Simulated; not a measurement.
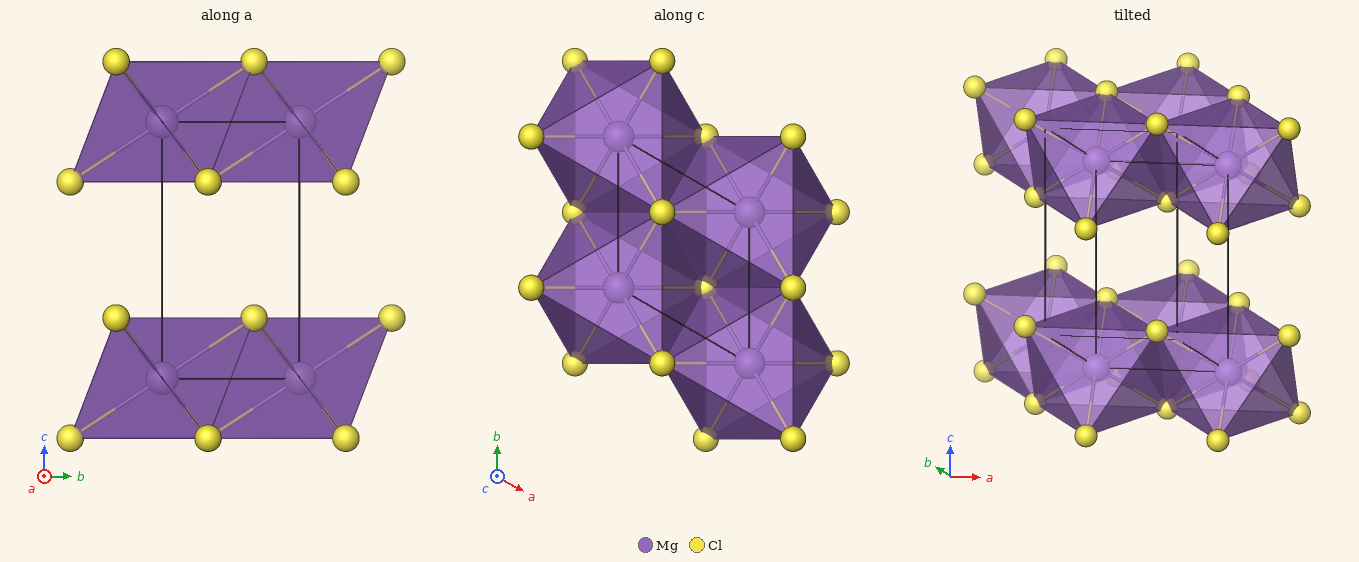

Drawn in the polyhedral manner and seen along the a axis, along the c axis and slightly off an axis. One conventional unit cell is framed, with atoms on its boundary repeated. Some neighbours outside the box are added. Cell: a = 3.623 Å, b = 3.623 Å, c = 5.837 Å, α = 90.00°, β = 90.00°, γ = 120.00°.

The material is MgCl2. The atoms follow space group P-3m1 (No. 164); the Bravais lattice is primitive hexagonal. In terms of structure types, this is cadmium iodide (CdI₂, 1T) type. Content of the cell: 1 Mg, 2 Cl (Z = 1). The polyhedra are MgCl6 octahedra; they share edges. Each Mg atom is coordinated by six Cl in an octahedral arrangement at about 2.5 Å. The Cl atoms are each bonded to three Mg in a trigonal pyramidal arrangement at about 2.5 Å. The contacts within bonding distance build MgCl2 layers parallel to (001).

Starting structure: a structure as deposited in the Crystallography Open Database. Earlier steps of the study may have refined or changed the cell and positions. It went into a calculation with the program.

The PBE band structure behind this (3 atoms in its input) needed 3.1 s on 2 threads of Arm Neoverse V1. The command was `dft run input.yaml --threads 2 --pin off --max-ram 2211MiB --backend cpu --events-out ev --progress --plain --runs-dir out`. The host was shared with other jobs. The program was a development build.
